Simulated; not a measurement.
Take the following structure.

Space group Pn-3m:1 (No. 224). a = 4.082 Å, b = 4.082 Å, c = 4.082 Å, α = 90.00°, β = 90.00°, γ = 90.00°
| atom | site | symmetry | x | y | z |
| --- | --- | --- | --- | --- | --- |
| Cu | 4b | .-3m | 0.2500 | 0.2500 | 0.2500 |
| O | 2a | -43m | 0.0000 | 0.0000 | 0.0000 |

Characterise the structure given above.

It has the composition Cu2O. Its lattice is primitive cubic, its space group Pn-3m (No. 224). The prototype is cuprite (Cu₂O) type. The cell has 6 atoms, namely 4 Cu, 2 O. Cu bonds to two O in a linear arrangement at 1.77 Å. O is coordinated by four Cu in a tetrahedral arrangement at 1.77 Å. Some metal-metal contacts may not be counted. The bonds build a three-dimensional framework.

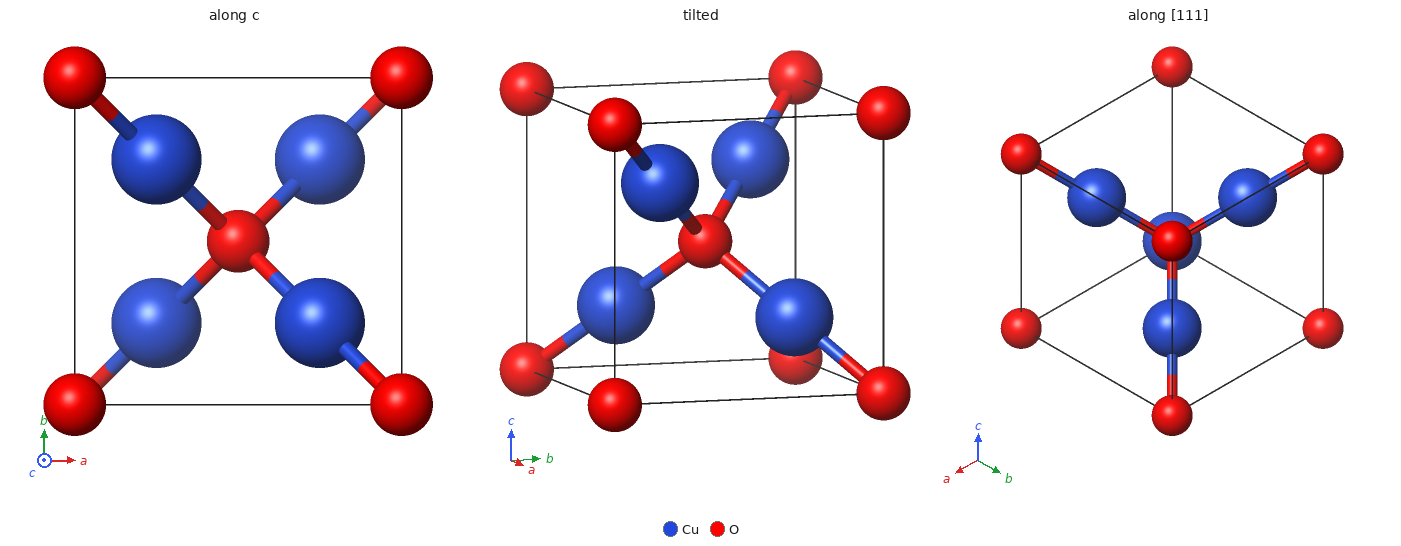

Drawn in the ball-and-stick manner and seen along the c axis, slightly off an axis and along [111]. One conventional unit cell is outlined, and atoms on its boundary appear in each equivalent place. Colours: copper blue, oxygen red.

The model was built from a structure as deposited in the Crystallography Open Database. It was relaxed with DFT PBE, scalar-relativistic, plane waves, PAW under a constraint or pressure on the cell, so some stress remains.

At this level of theory the cell isn't at rest (compressed, at 25 GPa), so its distances can differ from those at equilibrium, the more so the softer the solid.

Cost: the run behind this (6 atoms in its input) needed 78 s of wall time on one thread of Arm Neoverse N1, with a peak memory of 0.43 GiB. Command: `dft run input.yaml --threads 1 --pin off --max-ram 2560MiB --backend cpu --events-out ev --progress --plain --runs-dir out`. The host was shared with other jobs. The program was a development build.
